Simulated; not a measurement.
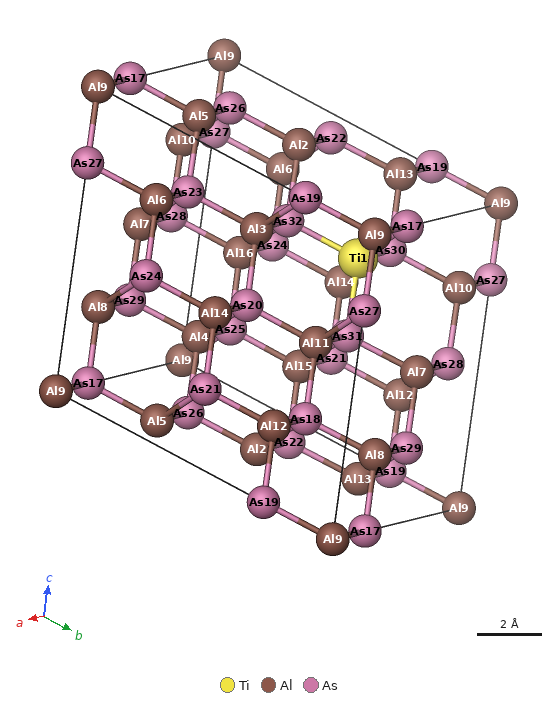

**Figure 1.** The structure of run 1 (ball-and-stick view of the cell of the calculation, seen slightly off an axis; atoms are numbered from 1 in the order of the input). An atom can appear more than once, as a periodic image. Near neighbours in the periodic cell (some may lie outside the picture): Ti has 4 As at 2.53 Å; Al has 4 As at 2.47 to 2.48 Å; As has 3 Al at 2.48 Å and 1 Ti at 2.53 Å; As has 4 Al at 2.47 to 2.48 Å.

**Two runs on TiAl₁₅As₁₆**

System: TiAl₁₅As₁₆ (defect cell, 32 atoms in the cell, total charge +1).
Method of run 1: DFT PBE, scalar-relativistic, plane waves, PAW, spin-polarised.

The structure derives from a Materials Project entry. Text and figures count atoms from 1; the logs count them from 0 in places.

The input, run 1:
```yaml
crystal:
  lattice:
    - [5.727912321, 5.727912321, 5.727912321]
    - [-5.727912321, 5.727912321, -5.727912321]
    - [-5.727912321, -5.727912321, 5.727912321]
  atoms:
    - { symbol: Ti, position: [0.5, 0.75, 0.75], spin: 2.0 }
    - { symbol: Al, position: [0.5, 0.498486259, 0.0009691462] }
    - { symbol: Al, position: [0.7509691462, 0.498486259, 0.75] }
    - { symbol: Al, position: [0.5, 0.25, 0.25] }
    - { symbol: Al, position: [0.751513741, 0.2524828871, 0.001513741] }
    - { symbol: Al, position: [0.0, 0.25, 0.75] }
    - { symbol: Al, position: [0.5, 0.0009691462, 0.498486259] }
    - { symbol: Al, position: [0.751513741, 0.001513741, 0.2524828871] }
    - { symbol: Al, position: [0.0024828871, 0.001513741, 0.001513741] }
    - { symbol: Al, position: [0.248486259, 0.0009691462, 0.75] }
    - { symbol: Al, position: [0.7509691462, 0.75, 0.498486259] }
    - { symbol: Al, position: [0.0, 0.75, 0.25] }
    - { symbol: Al, position: [0.248486259, 0.75, 0.0009691462] }
    - { symbol: Al, position: [-0.0024828871, 0.4990308538, 0.4990308538] }
    - { symbol: Al, position: [0.2490308538, 0.4990308538, 0.2475171129] }
    - { symbol: Al, position: [0.2490308538, 0.2475171129, 0.4990308538] }
    - { symbol: As, position: [0.7545553888, 0.0045553888, 0.0045553888] }
    - { symbol: As, position: [0.7502241832, 0.75, 0.2488909828] }
    - { symbol: As, position: [-0.0011090172, 0.75, 0.0002241832] }
    - { symbol: As, position: [0.7486667995, 0.4997758168, 0.4997758168] }
    - { symbol: As, position: [0.0011090172, 0.5013332005, 0.2511090172] }
    - { symbol: As, position: [0.2497758168, 0.4997758168, -0.0013332005] }
    - { symbol: As, position: [0.7502241832, 0.2488909828, 0.75] }
    - { symbol: As, position: [0.0011090172, 0.2511090172, 0.5013332005] }
    - { symbol: As, position: [0.2513332005, 0.2511090172, 0.2511090172] }
    - { symbol: As, position: [0.5, 0.2488909828, 0.0002241832] }
    - { symbol: As, position: [-0.0011090172, 0.0002241832, 0.75] }
    - { symbol: As, position: [0.2497758168, -0.0013332005, 0.4997758168] }
    - { symbol: As, position: [0.5, 0.0002241832, 0.2488909828] }
    - { symbol: As, position: [0.2454446112, 0.75, 0.75] }
    - { symbol: As, position: [0.5, 0.75, 0.4954446112] }
    - { symbol: As, position: [0.5, 0.4954446112, 0.75] }
  host:
    lattice:
      - [0.0, 2.8639561605, 2.8639561605]
      - [2.8639561605, 0.0, 2.8639561605]
      - [2.8639561605, 2.8639561605, 0.0]
    atoms:
      - { symbol: Al, position: [0.0, 0.0, 0.0] }
      - { symbol: As, position: [0.75, 0.75, 0.75] }
total_charge: 1
basis:
  ecutwfc: 420
  xc_grid: 2
kpoints:
  mp_grid: { grid: [2, 2, 2], shift: [0.5, 0.5, 0.5] }
hamiltonian:
  xc: pbe
scf:
  occupations: { method: gaussian, width: 0.01 }
output:
  forces: true
  stress: false
  eigenvalues: true
  populations: true
  charged_corrections:
    defect_position: [0.5, 0.75, 0.75]
    epsilon: [[11.5641, 0.0, 0.0], [0.0, 11.5641, 0.0], [0.0, 0.0, 11.5641]]
  write_density: true
  write_potential: true
  elf: true
  volumetric_format: npy
magnetization:
  spin_polarized: true
relax:
  adjacent_minimum: "off"
  f_tol: 0.025
  max_steps: 45
```

Launched with:
```bash
dft run input.yaml --threads 4 --pin off --max-ram 10240MiB --backend cpu --events-out ev --progress --plain --runs-dir out
```

Hardware: 4 threads of Intel Xeon (Granite Rapids), 32 GiB of memory available, shared host.

Output, shortened to warnings, some set-up lines, iterations and results (run 1):
```
WARN: the starting moments were not kept: the SCF closed with an absolute magnetisation of 1.2e-4 μB, where they sum to 2 μB in size (1 site). That is at most 0.1 of that sum. Measured as dr2_m measures the in/out step, that magnetisation stands 1.3e-9 eV from none, at or under the dr2_threshold of 1.6e-5 eV: it is no larger than a step whose dr2_m would equal this threshold. The system may hold …
Basis set: ecut = 420 eV, 14771 PW (Γ), exchange–correlation on 144×144×144 points (8 copies of the dense FFT grid, shifted against one another)
Symmetry: 24 space group operations
k-points: 2 of 8 (time reversal used)
Initial density: superposition of atomic densities (chi_scale 0.1, normalization cell)
[...]
SCF iter   1: F=—  HF=-88285.983836 eV  |F-HF|=—  |Δ(HF+E_count)|=         —  Δρ=2.33e-2 (↑2.33e-2 ↓2.12e-2)  dr2=1.87e1  dr2_m=6.48e-1  M=0.000 μB ∫|m|=1.768 μB  β_m=0.30  …
SCF iter   2: F=—  HF=-88283.541491 eV  |F-HF|=—  |Δ(HF+E_count)|=    2.44e0  Δρ=1.67e-2 (↑1.67e-2 ↓1.58e-2)  dr2=9.27e0  dr2_m=3.63e-1  M=0.000 μB ∫|m|=1.619 μB  β_m=0.64  …
SCF iter   3: F=—  HF=-88281.785748 eV  |F-HF|=—  |Δ(HF+E_count)|=    1.76e0  Δρ=4.32e-3 (↑3.33e-3 ↓4.32e-3)  dr2=3.35e-1  dr2_m=4.03e-2  M=0.000 μB ∫|m|=0.973 μB  β_m=0.62  …
SCF iter   4: F=—  HF=-88281.846522 eV  |F-HF|=—  |Δ(HF+E_count)|=   6.08e-2  Δρ=2.64e-3 (↑1.67e-3 ↓2.64e-3)  dr2=9.29e-2  dr2_m=1.98e-2  M=0.000 μB ∫|m|=0.719 μB  β_m=0.81  …
SCF iter   5: F=—  HF=-88281.966551 eV  |F-HF|=—  |Δ(HF+E_count)|=         —  Δρ=1.70e-3 (↑1.61e-3 ↓1.70e-3)  dr2=4.37e-3  dr2_m=1.81e-2  M=0.000 μB ∫|m|=0.181 μB  β_m=0.81  …
[... 22 lines ...]
SCF iter   6: F=—  HF=-88282.024502 eV  |F-HF|=—  |Δ(HF+E_count)|=   3.44e-7  Δρ=2.05e-6 (↑2.05e-6 ↓2.05e-6)  dr2=2.02e-7  dr2_m=6.75e-15  M=0.000 μB ∫|m|=0.000 μB  β_m=0.87  …
SCF iter   7: F=—  HF=-88282.024503 eV  |F-HF|=—  |Δ(HF+E_count)|=   2.18e-7  Δρ=4.92e-7 (↑4.92e-7 ↓4.91e-7)  dr2=1.81e-8  dr2_m=1.05e-14  M=0.000 μB ∫|m|=0.000 μB  β_m=0.92  …
SCF iter   8: F=-88282.024503 eV  HF=-88282.024503 eV  |F-HF|=4.74e-9  |Δ(HF+E_count)|=   1.64e-8  Δρ=2.78e-7 (↑2.77e-7 ↓2.78e-7)  dr2=6.06e-9  dr2_m=1.56e-15  M=0.000 μB …
SCF 3 converged in 8 iterations: F = -88282.024503 eV  dr2 = 6.06e-9
relax step   3: F+E_penalty+E_count = -88282.02450255 eV  Δ(F+E_penalty+E_count) = -1.474e-3 eV  max|allowed force component| = 4.021e-3 eV/Å  Δτ_max = 0.0067 Å  (8 SCF …
SCF converged after 8 iterations
Magnetization: 0.0000 μB (148.0000 up, 148.0000 down)
Absolute magnetization: 0.0000 μB (∫|ρ↑−ρ↓|, with the PAW one-centre terms)
Spin contamination: 0.0000 ħ² per cell (⟨S²⟩ above its minimum at these occupations)
Per-site moments (μB) at R_I (Å): [(-3.857174585684637e-8, 1.0273571443651537), (7.460407638312846e-10, 1.0187668075428222), (7.460407133097022e-10, 1.0187668075428216), (-9.6857112190856e-10, 1.0217105218517228), (7.460407004535522e-10, 1.018766807542822), (-9.685711769991448e-10, …
Free energy (F): -88282.024503 eV
Harris-Foulkes:  -88282.024503 eV  (|F-HF|=4.74e-9)
Internal energy: -88282.024503 eV  (E = F + TS)
E sigma→0 (E₀):  -88282.024503 eV
Fermi energy:    6.338763 eV
--- Per-component energies (eV) ---
  E_band       = -4580.119001
  E_kinetic    = 2250.678896
  E_local      = -35626.120844  (includes V_loc(G=0)·N_el)
  E_nonlocal   = -10564.138464
  E_hartree    = 18845.604723
  E_xc         = -1947.049307
  E_vxc        = -1806.636744  (∫ρ·V_xc dr)
  E_paw        = -37427.805052  (= ΣΔE_a)
  E_vpaw       = 3474.885502  (= ΣTr[D̂ρ^β])
  E_aug_tail   = 0.000229  (compensation charges beyond the density's cutoff)
  E_ewald      = -23813.194682
  E_smearing   = -0.000000  (= −TS)
  E_closure    = -0.000000  (closes the sum)
  E_deformation_potential = 12.679827  (in the stress; not in F)
  Σ components = -88282.024503   (vs F -88282.024503, Δ=0.00e0)
--- Forces (eV/Å), atoms counted from 1 ---
  atom   1  Ti     0.00000000    -0.00000000    -0.00000000
[...]
```

For run 2 the input was changed thus:
```diff
-total_charge: 1
+total_charge: -1
```

Predict how the results change.

The total energies belong to different systems, so their difference says nothing on which is more stable or more accurate. The gap on the mesh goes from 1.31 to 0.18 eV. The net moment of the cell goes from 0.00 to 2.00 μB. A charged cell is computed with a uniform neutralising background, so its energy and pressure depend on the cell and aren't those of a real crystal. The SCF takes 21 iterations over all geometry steps against 26.

Output, shortened to warnings, some set-up lines, iterations and results (run 2):
```
Basis set: ecut = 420 eV, 14771 PW (Γ), exchange–correlation on 144×144×144 points (8 copies of the dense FFT grid, shifted against one another)
Symmetry: 24 space group operations
k-points: 2 of 8 (time reversal used)
Initial density: superposition of atomic densities (chi_scale 0.1, normalization cell)
[...]
SCF iter   1: F=—  HF=-88269.351972 eV  |F-HF|=—  |Δ(HF+E_count)|=         —  Δρ=1.97e-2 (↑1.97e-2 ↓1.86e-2)  dr2=1.19e1  dr2_m=1.91e-1  M=2.000 μB ∫|m|=2.165 μB  β_m=0.30  …
SCF iter   2: F=—  HF=-88268.458837 eV  |F-HF|=—  |Δ(HF+E_count)|=   8.93e-1  Δρ=1.47e-2 (↑1.47e-2 ↓1.40e-2)  dr2=6.58e0  dr2_m=1.01e-1  M=2.000 μB ∫|m|=2.175 μB  β_m=0.65  …
SCF iter   3: F=—  HF=-88267.529900 eV  |F-HF|=—  |Δ(HF+E_count)|=   9.29e-1  Δρ=2.42e-3 (↑2.42e-3 ↓1.78e-3)  dr2=1.19e-1  dr2_m=4.65e-3  M=2.000 μB ∫|m|=2.197 μB  β_m=0.62  …
SCF iter   4: F=—  HF=-88267.537925 eV  |F-HF|=—  |Δ(HF+E_count)|=         —  Δρ=1.15e-3 (↑1.15e-3 ↓1.05e-3)  dr2=3.30e-2  dr2_m=1.19e-3  M=2.000 μB ∫|m|=2.186 μB  β_m=0.62  …
SCF iter   5: F=—  HF=-88267.555530 eV  |F-HF|=—  |Δ(HF+E_count)|=   1.76e-2  Δρ=5.99e-4 (↑5.99e-4 ↓5.55e-4)  dr2=1.15e-2  dr2_m=2.56e-4  M=2.000 μB ∫|m|=2.184 μB  β_m=0.81  …
[... 17 lines ...]
SCF iter   1: F=—  HF=-88267.607965 eV  |F-HF|=—  |Δ(HF+E_count)|=         —  Δρ=2.08e-6 (↑2.08e-6 ↓8.14e-7)  dr2=6.21e-8  dr2_m=4.93e-9  M=2.000 μB ∫|m|=2.180 μB  β_m=0.65  …
SCF iter   2: F=—  HF=-88267.607965 eV  |F-HF|=—  |Δ(HF+E_count)|=   6.99e-8  Δρ=1.90e-6 (↑1.90e-6 ↓6.61e-7)  dr2=1.54e-7  dr2_m=3.38e-9  M=2.000 μB ∫|m|=2.180 μB  β_m=0.49  …
SCF iter   3: F=-88267.607965 eV  HF=-88267.607965 eV  |F-HF|=5.66e-8  |Δ(HF+E_count)|=   7.45e-9  Δρ=1.22e-6 (↑1.22e-6 ↓4.47e-7)  dr2=6.57e-8  dr2_m=1.31e-9  M=2.000 μB …
SCF 3 converged in 3 iterations: F = -88267.607965 eV  dr2 = 6.57e-8
relax step   3: F+E_penalty+E_count = -88267.60796517 eV  Δ(F+E_penalty+E_count) = -7.334e-7 eV  max|allowed force component| = 1.743e-2 eV/Å  Δτ_max = 0.0000 Å  (3 SCF …
SCF converged after 3 iterations
Magnetization: 2.0000 μB (150.0000 up, 148.0000 down)
Absolute magnetization: 2.1767 μB (∫|ρ↑−ρ↓|, with the PAW one-centre terms)
Spin contamination: 0.0126 ħ² per cell (⟨S²⟩ above its minimum at these occupations)
Per-site moments (μB) at R_I (Å): [(1.2418741757003462, 1.048016057126174), (0.008558285707147076, 1.0134377810799349), (0.00855828570714742, 1.0134377810799358), (0.0017200590770502407, 1.0195274853677903), (0.008558285707147062, 1.0134377810799353), (0.0017200590770502131, 1.0195274853677898), …
Free energy (F): -88267.607965 eV
Harris-Foulkes:  -88267.607965 eV  (|F-HF|=5.66e-8)
Internal energy: -88267.607965 eV  (E = F + TS)
E sigma→0 (E₀):  -88267.607965 eV
Fermi energy:    7.760555 eV
--- Per-component energies (eV) ---
  E_band       = -4544.677006
  E_kinetic    = 2277.800435
  E_local      = -35560.049283  (includes V_loc(G=0)·N_el)
  E_nonlocal   = -10558.212291
  E_hartree    = 18827.357231
  E_xc         = -1966.293236
  E_vxc        = -1831.654229  (∫ρ·V_xc dr)
  E_paw        = -37430.330024  (= ΣΔE_a)
  E_vpaw       = 3472.714092  (= ΣTr[D̂ρ^β])
  E_aug_tail   = 0.000237  (compensation charges beyond the density's cutoff)
  E_ewald      = -23857.881033
  E_smearing   = -0.000000  (= −TS)
  E_closure    = 0.000000  (closes the sum)
  E_deformation_potential = -12.679827  (in the stress; not in F)
  Σ components = -88267.607965   (vs F -88267.607965, Δ=0.00e0)
--- Forces (eV/Å), atoms counted from 1 ---
  atom   1  Ti    -0.00000000     0.00000000     0.00000000
[...]
```

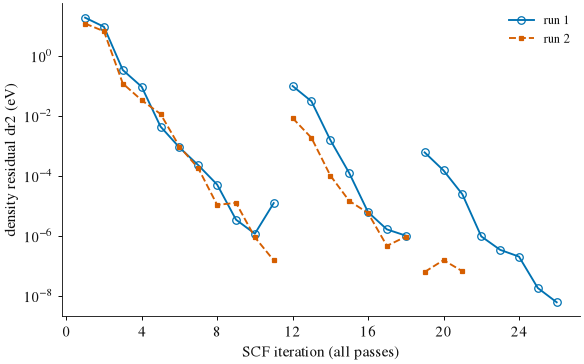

**Figure 2.** Convergence of the two runs: density residual dr2 against the SCF iteration. A break in a curve parts two SCF passes. Run 1 takes 26 iterations in all, and run 2 takes 21.

The two runs side by side:

```tsv
quantity	run 1	run 2
outcome	converged	converged
free energy per atom (eV)	−2758.8133	−2758.3627
gap on the mesh (eV)	1.31	0.18
net moment of the cell (μB)	0.00	2.00
absolute moment of the cell (μB)	0.00	2.18
largest force (eV/Å)	0.004	0.019
SCF iterations	26	21
irreducible k-points	2	2
wall time (shared host)	44 s	38 s
```

For both runs: The cell is charged and computed with a neutralising background, so its energy and pressure depend on the cell and aren't those of a real crystal. For run 1: Warnings: starting moments were lost or changed.
